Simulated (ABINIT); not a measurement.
Run report: Co, geometry relaxation (part 2 of 3)

Co (P6₃/mmc, 2 atoms in the cell); Kohn-Sham DFT of a periodic cell, LDA, JTH PAW LDA v2.0, spin-polarised (ABINIT 10.8.3); cutoff 707.5 eV, 7×7×4 k-mesh, fermi-dirac of 0.05 eV, collinear spins. The structure derives from a Materials Project entry.

Geometry of the input (Å; fractional positions):
```
2.4720  0.0000  0.0000
-1.2360  2.1408  0.0000
0.0000  0.0000  4.0211
Co 0.6667  0.3333  0.7500
Co 0.3333  0.6667  0.2500
```

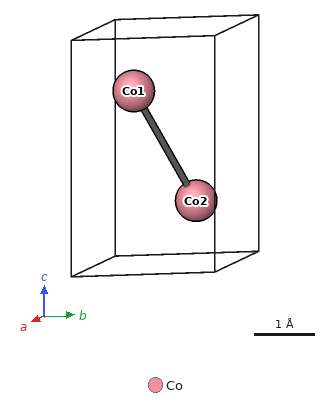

Figure 1. The structure as given in the input (ball-and-stick view of the cell of the calculation, seen slightly off an axis; atoms are numbered from 1 in the order of the input). An atom can appear more than once, as a periodic image.

**The program's output, continued**
```
--- !ResultsGS
iteration_state: {dtset: 1, itime: 2, icycle: 1, }
comment   : Summary of ground state results
lattice_vectors:
- [  4.6059654,   0.0000000,   0.0000000, ]
- [ -2.3029827,   3.9888831,   0.0000000, ]
- [  0.0000000,   0.0000000,   7.4777660, ]
lattice_lengths: [   4.60597,    4.60597,    7.47777, ]
lattice_angles: [ 90.000,  90.000, 120.000, ] # degrees, (23, 13, 12)
lattice_volume:   1.3738643E+02
convergence: {deltae:  3.240E-12, res2:  1.559E-10, residm:  1.770E-07, diffor: null, }
etotal    :  -2.93076480E+02
entropy   :   0.00000000E+00
fermie    :   5.56310911E-01
cartesian_stress_tensor: # hartree/bohr^3
- [  1.24051188E-04,   6.51584208E-13,   0.00000000E+00, ]
- [  6.51584208E-13,   1.24051188E-04,   0.00000000E+00, ]
- [  0.00000000E+00,   0.00000000E+00,   1.91583478E-04, ]
pressure_GPa:  -4.3120E+00
xred      :
- [  6.6667E-01,   3.3333E-01,   7.5000E-01, Co]
- [  3.3333E-01,   6.6667E-01,   2.5000E-01, Co]
cartesian_forces: # hartree/bohr
- [  8.76899295E-29,  -1.68759348E-29,  -0.00000000E+00, ]
- [ -8.76899295E-29,   1.68759348E-29,  -0.00000000E+00, ]
force_length_stats: {min:   8.92990532E-29, max:   8.92990532E-29, mean:   8.92990532E-29, }
...

 Integrated electronic and magnetization densities in atomic spheres:
 ------------------------------------------------------------------------------------------------------------
 Radius=ratsph(iatom), smearing ratsm=  0.0000. Diff(up-dn)=approximate z local magnetic moment.
    Atom    Radius    up_density   dn_density  Total(up+dn)  Diff(up-dn)
    1 Co   2.10903     8.593394     7.052842     15.646237     1.540552
    2 Co   2.10903     8.593394     7.052842     15.646237     1.540552
 ------------------------------------------------------------------------------------------------------------
  Sum:                17.186789    14.105684     31.292473     3.081104
 Total magnetization (from the atomic spheres):                3.081104
 Total magnetization (exact up - dn):                          2.983961

---OUTPUT-----------------------------------------------------------------------

 Cartesian coordinates (xcart) [bohr]
  2.30298271298263E+00  1.32962768928963E+00  5.60832446664612E+00
 -3.28666700808914E-11  2.65925537857926E+00  1.86944148888204E+00
 Reduced coordinates (xred)
  6.66666666666666E-01  3.33333333333333E-01  7.50000000000000E-01
  3.33333333333333E-01  6.66666666666666E-01  2.50000000000000E-01
 Cartesian forces (fcart) [Ha/bohr]; max,rms= 8.76899E-29 5.15568E-29 (free atoms)
  8.76899294973827E-29 -1.68759347990868E-29 -0.00000000000000E+00
 -8.76899294973827E-29  1.68759347990868E-29 -0.00000000000000E+00
 Gradient of E wrt nuclear positions in reduced coordinates (gred)
 -4.03896783473158E-28  2.69264522315439E-28 -0.00000000000000E+00
  4.03896783473158E-28 -2.69264522315439E-28 -0.00000000000000E+00
 Scale of Primitive Cell (acell) [bohr]
  4.60596542599813E+00  4.60596542602424E+00  7.47776595552816E+00
 Real space primitive translations (rprimd) [bohr]
  4.60596542599813E+00  0.00000000000000E+00  0.00000000000000E+00
 -2.30298271304836E+00  3.98888306786889E+00  0.00000000000000E+00
  0.00000000000000E+00  0.00000000000000E+00  7.47776595552816E+00
 Unitary Cell Volume (ucvol) [Bohr^3]=  1.37386432758253E+02
 Angles (23,13,12)= [degrees]
  9.00000000000000E+01  9.00000000000000E+01  1.20000000000521E+02
 Lengths [Bohr]
  4.60596542599813E+00  4.60596542602424E+00  7.47776595552816E+00
 Stress tensor in cartesian coordinates (strten) [Ha/bohr^3]
  1.24051188043067E-04  6.51584208324363E-13  0.00000000000000E+00
  6.51584208324363E-13  1.24051187998339E-04  0.00000000000000E+00
  0.00000000000000E+00  0.00000000000000E+00  1.91583477546740E-04
 Total energy (etotal) [Ha]= -2.93076479965082E+02

 Difference of energy with previous step (new-old):
           Absolute (Ha)=-2.04177E-03
           Relative     =-6.96669E-06

--- Iteration: ( 3/60) Internal Cycle: (1/1)
--------------------------------------------------------------------------------

---SELF-CONSISTENT-FIELD CONVERGENCE--------------------------------------------

--- !BeginCycle
iteration_state: {dtset: 1, itime: 3, icycle: 1, }
solver: {iscf: 17, nstep: 100, nline: 4, wfoptalg: 10, }
tolerances: {tolvrs: 1.00E-09, }
...

     iter   Etot(hartree)      deltaE(h)  residm     nres2   difmagsph maxmagsph
 ETOT  1  -293.10192856891    -2.931E+02 5.733E+01 3.060E+01 1.492E+00 1.492E+00
 ETOT  2  -293.13702319617    -3.509E-02 1.877E-01 7.063E+01 2.774E-02 1.464E+00
 ETOT  3  -293.07479214190     6.223E-02 1.140E-01 1.098E-01 4.817E-02 1.512E+00
 ETOT  4  -293.07667706509    -1.885E-03 1.741E-03 3.557E-02 5.090E-03 1.517E+00
 ETOT  5  -293.07665900084     1.806E-05 1.092E-02 3.691E-03 2.709E-03 1.520E+00
 ETOT  6  -293.07665960453    -6.037E-07 1.603E-04 2.707E-04 1.338E-03 1.521E+00
 ETOT  7  -293.07666028665    -6.821E-07 2.567E-03 1.726E-04 8.687E-04 1.522E+00
 ETOT  8  -293.07666014533     1.413E-07 7.308E-05 1.864E-05 1.880E-04 1.522E+00
 ETOT  9  -293.07666014978    -4.457E-09 6.045E-04 2.652E-06 5.068E-05 1.522E+00
 ETOT 10  -293.07666014937     4.123E-10 2.330E-05 2.216E-07 4.262E-05 1.522E+00
 ETOT 11  -293.07666014934     3.172E-11 6.109E-05 1.259E-08 9.757E-06 1.522E+00
 ETOT 12  -293.07666014933     4.718E-12 3.955E-07 1.310E-10 1.893E-06 1.522E+00

 At SCF step   12       nres2   =  1.31E-10 < tolvrs=  1.00E-09 =>converged.

 Cartesian components of stress tensor (hartree/bohr^3)
  sigma(1 1)= -3.46967678E-05  sigma(3 2)=  0.00000000E+00
  sigma(2 2)= -3.46967678E-05  sigma(3 1)=  0.00000000E+00
  sigma(3 3)=  1.64297346E-05  sigma(2 1)=  6.73819241E-13

--- !ResultsGS
iteration_state: {dtset: 1, itime: 3, icycle: 1, }
comment   : Summary of ground state results
lattice_vectors:
- [  4.5822891,   0.0000000,   0.0000000, ]
- [ -2.2911446,   3.9683788,   0.0000000, ]
- [  0.0000000,   0.0000000,   7.4184549, ]
lattice_lengths: [   4.58229,    4.58229,    7.41845, ]
lattice_angles: [ 90.000,  90.000, 120.000, ] # degrees, (23, 13, 12)
lattice_volume:   1.3489910E+02
convergence: {deltae:  4.718E-12, res2:  1.310E-10, residm:  3.955E-07, diffor: null, }
etotal    :  -2.93076660E+02
entropy   :   0.00000000E+00
fermie    :   5.69332130E-01
cartesian_stress_tensor: # hartree/bohr^3
- [ -3.46967678E-05,   6.73819241E-13,   0.00000000E+00, ]
- [  6.73819241E-13,  -3.46967678E-05,   0.00000000E+00, ]
- [  0.00000000E+00,   0.00000000E+00,   1.64297346E-05, ]
pressure_GPa:   5.1942E-01
xred      :
- [  6.6667E-01,   3.3333E-01,   7.5000E-01, Co]
- [  3.3333E-01,   6.6667E-01,   2.5000E-01, Co]
cartesian_forces: # hartree/bohr
- [ -1.17524022E-28,   3.39262628E-29,  -0.00000000E+00, ]
- [  1.17524022E-28,  -3.39262628E-29,  -0.00000000E+00, ]
force_length_stats: {min:   1.22322880E-28, max:   1.22322880E-28, mean:   1.22322880E-28, }
...

 Integrated electronic and magnetization densities in atomic spheres:
 ------------------------------------------------------------------------------------------------------------
 Radius=ratsph(iatom), smearing ratsm=  0.0000. Diff(up-dn)=approximate z local magnetic moment.
    Atom    Radius    up_density   dn_density  Total(up+dn)  Diff(up-dn)
    1 Co   2.10903     8.596083     7.073698     15.669780     1.522385
    2 Co   2.10903     8.596083     7.073698     15.669780     1.522385
 ------------------------------------------------------------------------------------------------------------
  Sum:                17.192166    14.147395     31.339561     3.044770
 Total magnetization (from the atomic spheres):                3.044770
 Total magnetization (exact up - dn):                          2.950430

---OUTPUT-----------------------------------------------------------------------

 Cartesian coordinates (xcart) [bohr]
  2.29114455229303E+00  1.32279292402873E+00  5.56384115712676E+00
 -3.26979104858490E-11  2.64558584805746E+00  1.85461371904225E+00
 Reduced coordinates (xred)
  6.66666666666666E-01  3.33333333333333E-01  7.50000000000000E-01
  3.33333333333333E-01  6.66666666666666E-01  2.50000000000000E-01
 Cartesian forces (fcart) [Ha/bohr]; max,rms= 1.17524E-28 7.06231E-29 (free atoms)
 -1.17524021801257E-28  3.39262628101347E-29 -0.00000000000000E+00
  1.17524021801257E-28 -3.39262628101347E-29 -0.00000000000000E+00
 Gradient of E wrt nuclear positions in reduced coordinates (gred)
  5.38529044630877E-28 -4.03896783473158E-28 -0.00000000000000E+00
 -5.38529044630877E-28  4.03896783473158E-28 -0.00000000000000E+00
 Scale of Primitive Cell (acell) [bohr]
  4.58228910461877E+00  4.58228910464475E+00  7.41845487616902E+00
 Real space primitive translations (rprimd) [bohr]
  4.58228910461877E+00  0.00000000000000E+00  0.00000000000000E+00
 -2.29114455235843E+00  3.96837877208618E+00  0.00000000000000E+00
  0.00000000000000E+00  0.00000000000000E+00  7.41845487616902E+00
 Unitary Cell Volume (ucvol) [Bohr^3]=  1.34899103441019E+02
 Angles (23,13,12)= [degrees]
  9.00000000000000E+01  9.00000000000000E+01  1.20000000000521E+02
 Lengths [Bohr]
  4.58228910461877E+00  4.58228910464475E+00  7.41845487616902E+00
 Stress tensor in cartesian coordinates (strten) [Ha/bohr^3]
 -3.46967677714860E-05  6.73819240888443E-13  0.00000000000000E+00
  6.73819240888443E-13 -3.46967678177337E-05  0.00000000000000E+00
  0.00000000000000E+00  0.00000000000000E+00  1.64297346241932E-05
 Total energy (etotal) [Ha]= -2.93076660149333E+02

 Difference of energy with previous step (new-old):
           Absolute (Ha)=-1.80184E-04
           Relative     =-6.14803E-07

--- Iteration: ( 4/60) Internal Cycle: (1/1)
--------------------------------------------------------------------------------

---SELF-CONSISTENT-FIELD CONVERGENCE--------------------------------------------

--- !BeginCycle
iteration_state: {dtset: 1, itime: 4, icycle: 1, }
solver: {iscf: 17, nstep: 100, nline: 4, wfoptalg: 10, }
tolerances: {tolvrs: 1.00E-09, }
...

     iter   Etot(hartree)      deltaE(h)  residm     nres2   difmagsph maxmagsph
 ETOT  1  -293.07685435816    -2.931E+02 7.989E-05 2.443E-01 1.525E+00 1.525E+00
 ETOT  2  -293.07714489509    -2.905E-04 1.695E-05 5.906E-01 2.664E-03 1.523E+00
 ETOT  3  -293.07665306756     4.918E-04 2.608E-04 9.706E-04 2.694E-04 1.523E+00
 ETOT  4  -293.07666732085    -1.425E-05 1.157E-05 2.630E-04 3.333E-04 1.523E+00
 ETOT  5  -293.07666726703     5.382E-08 5.944E-06 3.009E-05 1.846E-04 1.522E+00
 ETOT  6  -293.07666727653    -9.505E-09 2.846E-06 2.540E-06 1.075E-04 1.522E+00
 ETOT  7  -293.07666727877    -2.234E-09 1.297E-06 6.563E-07 7.313E-05 1.522E+00
 ETOT  8  -293.07666727910    -3.369E-10 1.585E-06 7.856E-09 1.391E-06 1.522E+00
 ETOT  9  -293.07666727913    -2.467E-11 3.964E-07 3.945E-10 2.192E-06 1.522E+00

 At SCF step    9       nres2   =  3.94E-10 < tolvrs=  1.00E-09 =>converged.

 Cartesian components of stress tensor (hartree/bohr^3)
  sigma(1 1)= -1.45747661E-05  sigma(3 2)=  0.00000000E+00
  sigma(2 2)= -1.45747662E-05  sigma(3 1)=  0.00000000E+00
  sigma(3 3)=  1.97392321E-05  sigma(2 1)=  6.72111750E-13

--- !ResultsGS
iteration_state: {dtset: 1, itime: 4, icycle: 1, }
comment   : Summary of ground state results
lattice_vectors:
- [  4.5865635,   0.0000000,   0.0000000, ]
- [ -2.2932817,   3.9720805,   0.0000000, ]
- [  0.0000000,   0.0000000,   7.4154260, ]
lattice_lengths: [   4.58656,    4.58656,    7.41543, ]
lattice_angles: [ 90.000,  90.000, 120.000, ] # degrees, (23, 13, 12)
lattice_volume:   1.3509571E+02
convergence: {deltae: -2.467E-11, res2:  3.945E-10, residm:  3.964E-07, diffor: null, }
etotal    :  -2.93076667E+02
entropy   :   0.00000000E+00
fermie    :   5.68260186E-01
cartesian_stress_tensor: # hartree/bohr^3
- [ -1.45747661E-05,   6.72111750E-13,   0.00000000E+00, ]
- [  6.72111750E-13,  -1.45747662E-05,   0.00000000E+00, ]
- [  0.00000000E+00,   0.00000000E+00,   1.97392321E-05, ]
pressure_GPa:   9.2287E-02
xred      :
- [  6.6667E-01,   3.3333E-01,   7.5000E-01, Co]
- [  3.3333E-01,   6.6667E-01,   2.5000E-01, Co]
cartesian_forces: # hartree/bohr
- [  0.00000000E+00,   1.69473229E-28,  -0.00000000E+00, ]
- [  0.00000000E+00,  -1.69473229E-28,  -0.00000000E+00, ]
force_length_stats: {min:   1.69473229E-28, max:   1.69473229E-28, mean:   1.69473229E-28, }
...

 Integrated electronic and magnetization densities in atomic spheres:
 ------------------------------------------------------------------------------------------------------------
 Radius=ratsph(iatom), smearing ratsm=  0.0000. Diff(up-dn)=approximate z local magnetic moment.
    Atom    Radius    up_density   dn_density  Total(up+dn)  Diff(up-dn)
    1 Co   2.10903     8.596560     7.074280     15.670840     1.522280
    2 Co   2.10903     8.596560     7.074280     15.670840     1.522280
 ------------------------------------------------------------------------------------------------------------
  Sum:                17.193121    14.148560     31.341681     3.044560
 Total magnetization (from the atomic spheres):                3.044560
 Total magnetization (exact up - dn):                          2.950163

---OUTPUT-----------------------------------------------------------------------

 Cartesian coordinates (xcart) [bohr]
  2.29328173112083E+00  1.32402682480027E+00  5.56156950251675E+00
 -3.27283316249133E-11  2.64805364960054E+00  1.85385650083892E+00
 Reduced coordinates (xred)
  6.66666666666666E-01  3.33333333333333E-01  7.50000000000000E-01
  3.33333333333333E-01  6.66666666666666E-01  2.50000000000000E-01
 Cartesian forces (fcart) [Ha/bohr]; max,rms= 1.69473E-28 9.78454E-29 (free atoms)
  0.00000000000000E+00  1.69473229489426E-28 -0.00000000000000E+00
  0.00000000000000E+00 -1.69473229489426E-28 -0.00000000000000E+00
 Gradient of E wrt nuclear positions in reduced coordinates (gred)
  0.00000000000000E+00 -6.73161305788597E-28 -0.00000000000000E+00
  0.00000000000000E+00  6.73161305788597E-28 -0.00000000000000E+00
 Scale of Primitive Cell (acell) [bohr]
  4.58656346227439E+00  4.58656346230040E+00  7.41542600335566E+00
 Real space primitive translations (rprimd) [bohr]
  4.58656346227439E+00  0.00000000000000E+00  0.00000000000000E+00
 -2.29328173118629E+00  3.97208047440082E+00  0.00000000000000E+00
  0.00000000000000E+00  0.00000000000000E+00  7.41542600335566E+00
 Unitary Cell Volume (ucvol) [Bohr^3]=  1.35095707882521E+02
 Angles (23,13,12)= [degrees]
  9.00000000000000E+01  9.00000000000000E+01  1.20000000000521E+02
 Lengths [Bohr]
  4.58656346227439E+00  4.58656346230040E+00  7.41542600335566E+00
 Stress tensor in cartesian coordinates (strten) [Ha/bohr^3]
 -1.45747661318418E-05  6.72111749606361E-13  0.00000000000000E+00
  6.72111749606361E-13 -1.45747661779855E-05  0.00000000000000E+00
  0.00000000000000E+00  0.00000000000000E+00  1.97392320520698E-05
 Total energy (etotal) [Ha]= -2.93076667279128E+02

 Difference of energy with previous step (new-old):
           Absolute (Ha)=-7.12979E-06
           Relative     =-2.43274E-08

--- Iteration: ( 5/60) Internal Cycle: (1/1)
--------------------------------------------------------------------------------

---SELF-CONSISTENT-FIELD CONVERGENCE--------------------------------------------

--- !BeginCycle
iteration_state: {dtset: 1, itime: 5, icycle: 1, }
solver: {iscf: 17, nstep: 100, nline: 4, wfoptalg: 10, }
tolerances: {tolvrs: 1.00E-09, }
...

     iter   Etot(hartree)      deltaE(h)  residm     nres2   difmagsph maxmagsph
 ETOT  1  -293.07676208343    -2.931E+02 4.316E-04 1.263E-01 1.525E+00 1.525E+00
 ETOT  2  -293.07673740343     2.468E-05 5.929E-05 7.978E-02 3.837E-03 1.521E+00
 ETOT  3  -293.07669158981     4.581E-05 8.863E-05 3.133E-02 3.562E-04 1.521E+00
 ETOT  4  -293.07667081583     2.077E-05 1.509E-05 2.289E-04 3.588E-04 1.521E+00
 ETOT  5  -293.07667152971    -7.139E-07 1.167E-05 9.059E-05 3.627E-04 1.520E+00
 ETOT  6  -293.07667157506    -4.535E-08 1.563E-06 9.673E-05 7.930E-05 1.520E+00
 ETOT  7  -293.07667150641     6.866E-08 1.673E-06 8.738E-07 1.805E-05 1.520E+00
 ETOT  8  -293.07667150853    -2.125E-09 5.219E-07 1.162E-07 1.888E-05 1.520E+00
 ETOT  9  -293.07667150850     2.780E-11 3.858E-07 3.127E-08 7.206E-06 1.520E+00
 ETOT 10  -293.07667150849     1.694E-11 1.719E-07 4.067E-09 2.355E-06 1.520E+00
 ETOT 11  -293.07667150849    -9.663E-13 1.111E-07 8.256E-11 8.414E-07 1.520E+00

 At SCF step   11       nres2   =  8.26E-11 < tolvrs=  1.00E-09 =>converged.

 Cartesian components of stress tensor (hartree/bohr^3)
  sigma(1 1)=  1.29029221E-06  sigma(3 2)=  0.00000000E+00
  sigma(2 2)=  1.29029217E-06  sigma(3 1)=  0.00000000E+00
  sigma(3 3)=  7.80331295E-06  sigma(2 1)=  6.71601555E-13
```

Command: `abinit run.abi > log 2>&1`.
